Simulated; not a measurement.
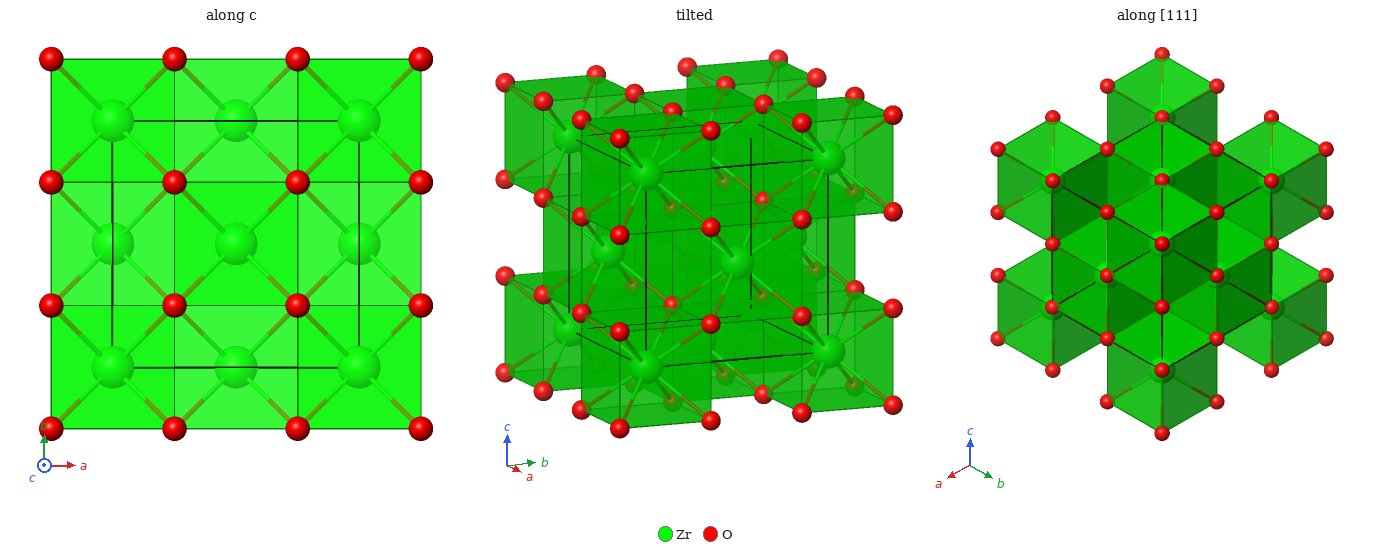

This polyhedral model is shown along the c axis, slightly off an axis and along [111]. Atoms at the boundary of the conventional unit cell (the box) are drawn once for each face, edge or corner they touch. A few atoms beyond the faces are included.

The solid is ZrO2. Space group: Fm-3m (No. 225). Lattice: face-centred cubic. It adopts the structure known as fluorite (CaF₂ type). One cell contains 4 Zr, 8 O, 12 atoms in all. The polyhedra are ZrO8 cubes; they share edges. Zr sits among eight O in a cubic arrangement. Around each O lie four Zr in a tetrahedral arrangement. Some metal-metal contacts may not be counted. The bonds build a three-dimensional framework.

Origin of the cell: a structure as deposited in the Crystallography Open Database. The picture shows the end point of a geometry optimisation with DFT PBEsol, scalar-relativistic, plane waves, PAW.

Timing: a run of the PBEsol cell relaxation behind this (3 atoms in its input) took 5.7 s of wall time on one thread of Arm Neoverse N1, with a peak memory of 0.29 GiB. The host was shared, so the time is rough. The program was a development build.
